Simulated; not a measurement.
## Single-point calculation, with input and output: Pd₂₇H

System: Pd₂₇H (defect cell, 28 atoms in the cell).
Method: DFT, PBEsol, plane waves, PAW.

The structure derives from a Materials Project entry. The run did not end well.

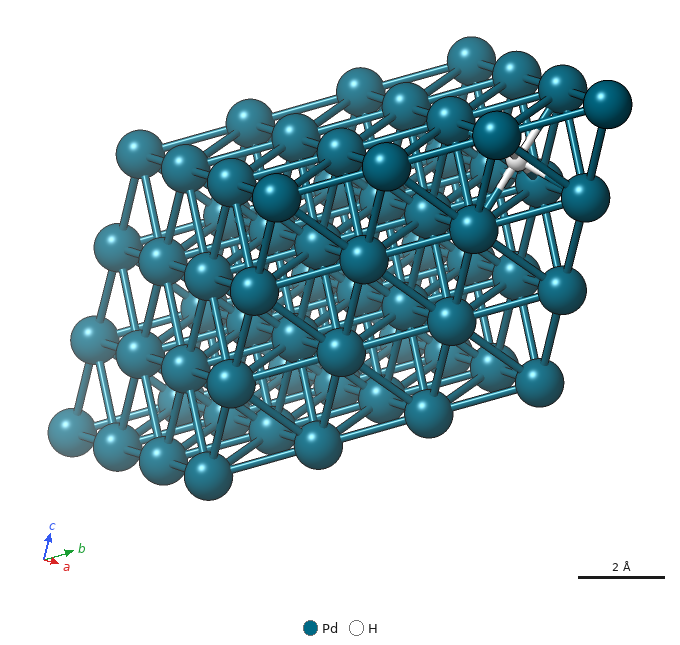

Fig. 1: The structure as given in the input (ball-and-stick view of the cell of the calculation, seen slightly off an axis). Near neighbours in the crystal (not all of them lie inside the picture): Pd has 12 Pd at 2.72 to 2.75 Å; Pd has 1 H at 1.95 to 1.97 Å and 12 Pd at 2.72 to 2.77 Å; H has 6 Pd at 1.95 to 1.97 Å.

### Input file
```yaml
crystal:
  lattice:
    - [-5.8125692773, -5.8125692773, 0.0]
    - [-5.8125692773, 0.0, -5.8125692773]
    - [0.0, -5.8125692773, -5.8125692773]
  atoms:
    - { symbol: Pd, position: [0.6660882499, 0.665865016, 0.6667965871] }
    - { symbol: Pd, position: [0.3340386034, 0.6658672166, 0.6668076714] }
    - { symbol: Pd, position: [0.0017278128, 0.6642287451, 0.6651376177] }
    - { symbol: Pd, position: [0.6660930034, 0.3338067665, 0.6668109119] }
    - { symbol: Pd, position: [0.3330807005, 0.3328510013, 0.6671691184] }
    - { symbol: Pd, position: [-0.0002977584, 0.3328279459, 0.6671714022] }
    - { symbol: Pd, position: [0.664461322, 0.0014885004, 0.6651640344] }
    - { symbol: Pd, position: [0.3330555713, -0.0005165897, 0.6671686393] }
    - { symbol: Pd, position: [0.0016397029, 0.0014122514, 0.6652394684] }
    - { symbol: Pd, position: [0.6660866124, 0.6658638762, 0.3347760849] }
    - { symbol: Pd, position: [0.3330578192, 0.6662434961, 0.3338128732] }
    - { symbol: Pd, position: [-0.0002972075, 0.6662321232, 0.3337988019] }
    - { symbol: Pd, position: [0.6664597308, 0.3328298798, 0.3338223949] }
    - { symbol: Pd, position: [0.3330837532, 0.3328711078, 0.3337815802] }
    - { symbol: Pd, position: [-0.0003000413, 0.3328214152, 0.333830719] }
    - { symbol: Pd, position: [0.6664484109, -0.0005169481, 0.3338006746] }
    - { symbol: Pd, position: [0.3330504069, -0.0005190062, 0.3338233209] }
    - { symbol: Pd, position: [5.85408e-05, -0.0001581874, 0.332844528] }
    - { symbol: Pd, position: [0.6643738527, 0.6641500978, 0.0025018857] }
    - { symbol: Pd, position: [0.333064553, 0.6662471988, 0.0004051342] }
    - { symbol: Pd, position: [0.0017488494, 0.6642074984, 0.0024452254] }
    - { symbol: Pd, position: [0.6664615033, 0.3328382691, 0.0004092476] }
    - { symbol: Pd, position: [0.3330820508, 0.3328526434, 0.0004203804] }
    - { symbol: Pd, position: [7.4306e-05, 0.3318762199, 0.0007880996] }
    - { symbol: Pd, position: [0.6644444746, 0.0015115904, 0.0024211478] }
    - { symbol: Pd, position: [0.3320979527, -0.0001442504, 0.0007867605] }
    - { symbol: Pd, position: [6.09456e-05, -0.0001553521, 0.0007845225] }
    - { symbol: H, position: [0.8321882946, 0.8313849523, 0.8352286437] }
basis:
  ecutwfc: 420
  xc_grid: 2
kpoints:
  mp_grid: { grid: [4, 4, 4], shift: [0.0, 0.0, 0.0] }
hamiltonian:
  xc: pbesol
scf:
  occupations: { method: gaussian, width: 0.1 }
  mixing: { algorithm: anderson, beta: 0.95, ndim: 1, preconditioner: none }
  max_iter: 50
output:
  forces: true
  eigenvalues: true
```

Command:
```bash
dft run input.yaml --threads 8 --pin off --max-ram 20480MiB --backend cpu --events-out ev --progress --plain --runs-dir out
```

### Output
```
Engine: dft, x86_64-unknown-linux-gnu
Pseudopotentials: kind: paw
Pseudopotential: Pd, paw, valence charge 18, recommended cutoff 420 eV (normal), Pd.paw
Pseudopotential: H, paw, valence charge 1, recommended cutoff 420 eV (normal), H.paw
Functional definition: PBEsol
  exchange = pbesol_x
  correlation = pbesol_c
Crystal: 28 atoms, lattice volume = 392.766 Å³
Basis set: ecut = 420 eV, 7727 PW (Γ), exchange–correlation on 120×120×120 points (8 copies of the dense FFT grid, shifted against one another)
Bands: 293, of which v1, the nominal top of the filled ones, is band 244 counted from 1 (243 counted from 0)
Symmetry: 1 space group operations
Space group: P1 (ITA 1), of the structure as read, at distance tolerance 7.3e-5 Å
k-points: 36 of 64 (time reversal used)
Non-local potential: Pd, projectors of the file, l = 0: 2, l = 1: 2, l = 2: 2, l = 3: 1
Non-local potential: H, projectors of the file, l = 0: 2, l = 1: 1
PAW form: soft (Blöchl's): semilocal exchange-correlation on the pseudo side does not see the compensation charge
PAW frozen core: Pd, regenerated for the run's functional, and the local potential with it (the file was generated under x = pbe(κ = 0.804, μ = 0.2195149727645171), c = pbe(β = 0.06672455060314922))
PAW one-centre angular grid: Pd, 590 points (default); XC on 64 Gauss nodes
PAW one-centre angular grid: H, 110 points (default); XC on 64 Gauss nodes
Initial density: superposition of atomic densities (neutral atoms: chi_scale 0, normalization atom), corrected by the library's trained network
Initial wavefunctions: pseudopotential atomic-orbital guess
Functional: x = pbesol(κ = 0.804, μ = 0.12345679012345678), c = pbesol(β = 0.046)
SCF iter   1: F=—  HF=-186495.788125 eV  |F-HF|=—  |Δ(HF+E_count)|=         —  Δρ=1.12e-2  dr2=3.90e-1  ethr=1.77e-3  ⟨swp⟩=5.0  Hψ=36669  notcnv=0  defer=589
SCF iter   2: F=—  HF=-186496.045758 eV  |F-HF|=—  |Δ(HF+E_count)|=   2.58e-1  Δρ=1.96e-2  dr2=1.63e0  ethr=8.01e-5  ⟨swp⟩=2.0  Hψ=21334  notcnv=0  defer=1346
SCF iter   3: F=—  HF=-186502.568835 eV  |F-HF|=—  |Δ(HF+E_count)|=    6.52e0  Δρ=9.03e-2  dr2=7.70e1  ethr=8.01e-5  ⟨swp⟩=3.8  Hψ=24604  notcnv=0  defer=1346
SCF iter   4: F=—  HF=-187106.464669 eV  |F-HF|=—  |Δ(HF+E_count)|=    6.04e2  Δρ=6.45e-1  dr2=6.09e3  ethr=8.01e-5  ⟨swp⟩=9.6  Hψ=42390  notcnv=0  defer=1315
SCF iter   5: F=—  HF=-220386.129402 eV  |F-HF|=—  |Δ(HF+E_count)|=    3.33e4  Δρ=3.43e0  dr2=2.38e5  ethr=8.01e-5  ⟨swp⟩=46.0  Hψ=598766  notcnv=2607  defer=1753
SCF iter   6: F=—  HF=-487535.725799 eV  |F-HF|=—  |Δ(HF+E_count)|=    2.67e5  Δρ=4.97e0  dr2=4.82e5  ethr=8.01e-5  ⟨swp⟩=46.0  Hψ=593053  notcnv=5936  defer=1565
```

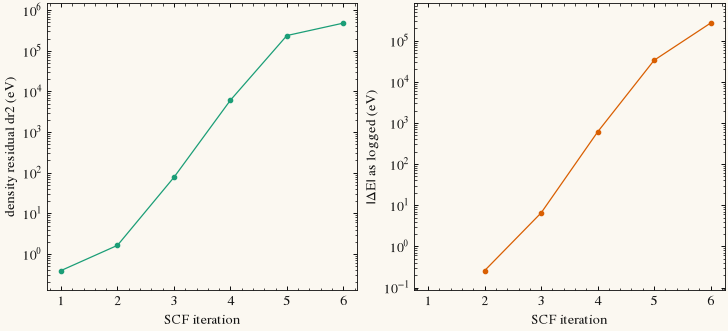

Fig. 2: Convergence of the self-consistent field: density residual dr2 and size of the energy change against the SCF iteration. The run ended after 6 iterations.

### What the run reported

- outcome: stopped at the time limit
- hardware: 8 threads of Intel Xeon @ 2.70GHz, 189 GiB of memory available, shared host
- wall time: 5.7 min (CPU time 44 min)
- peak memory: 6.3 GiB

### Diagnosis

A setting was made wrong on purpose: mixing far too strong (`scf.mixing`). Undamped mixing lets the charge slosh. The run was cut off by its time limit, so the output is incomplete.
